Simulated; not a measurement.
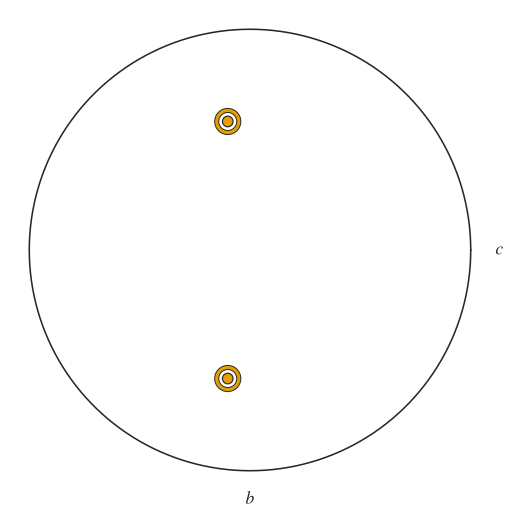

Stereographic projection: filled dots lie in the upper hemisphere, open rings in the lower. The a axis points at the viewer. The poles are all faces of one general form. Computed from the symmetry operations of a computed or model structure of composition AgSbPbS3.

Q: Name the crystal class.

A: mm2 (C2v), order 4, orthorhombic system: one twofold axis, two mirror planes.

Q: Which physical properties does it allow?

A: It is not centrosymmetric; polar, so pyroelectricity and piezoelectricity are allowed; it is not chiral.

Time and hardware: the PBE single point behind this (6 atoms in its input) took 3.7 min of wall time on one thread (processor not recorded). The program was a development build.
